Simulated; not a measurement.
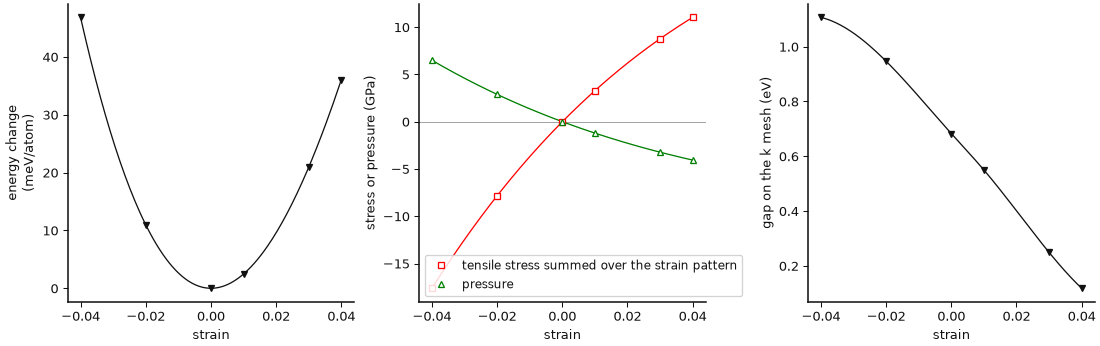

Plotted: energy change, tensile stress summed over the strain pattern, pressure and gap on the k mesh against strain for AlGaAs₂, space group R3m (No. 160).

Starting cell:
```xyz
4
Lattice="2.0286 1.1712 6.6239 -2.0286 1.1712 6.6239 0.0000 -2.3424 6.6239" Properties=species:S:1:pos:R:3 pbc="T T T"
Al    0.0000    0.0000   19.8665
Ga    0.0000    0.0000    9.9392
As    0.0000    0.0000    2.4768
As    0.0000    0.0000   12.4290
```

Computed with an electronic-structure code: homogeneous strain of a crystal along one Voigt pattern with engineering shear, fractional coordinates fixed, by plane-wave density functional theory with PAW datasets, free energies less that of the undisturbed cell, pressure positive in compression; scalar-relativistic. Level: PBE, no spin polarisation.

- wave cutoff: 420 eV
- k mesh: 12×12×12
- occupations: Gaussian
- smearing width: 0.05 eV
- k shift: (0, 0, 0) (mesh steps)
- start: relaxed
- strain pattern: (1, 1, 0, 0, 0, 0) (xx yy zz yz xz xy with engineering shear)

Is the starting structure at a minimum along this coordinate?

Answer. Yes: the energy rises on both sides of the starting structure, which is therefore a minimum along this path.

How does the tensile stress summed over the strain pattern vary with strain?

Answer. It rises from −17.6 GPa at strain −0.04 to 11.0 GPa at 0.04, and changes sign near 0.00.

What does the pressure do across the range?

Answer. It falls from 6.5 GPa at strain −0.04 to −4.1 GPa at 0.04, and changes sign near 0.00.

Time and hardware: 6 of the runs behind this (PBE single point; inputs of 4 atoms) took 79 s to 2.3 min of wall time each (median 97 s), on one thread of Arm Neoverse N1. Launch command: `dft run input.yaml --threads 1 --pin off --max-ram 2560MiB --backend cpu --events-out ev --progress --plain --runs-dir out`. The hosts were shared, and the program was a development build.
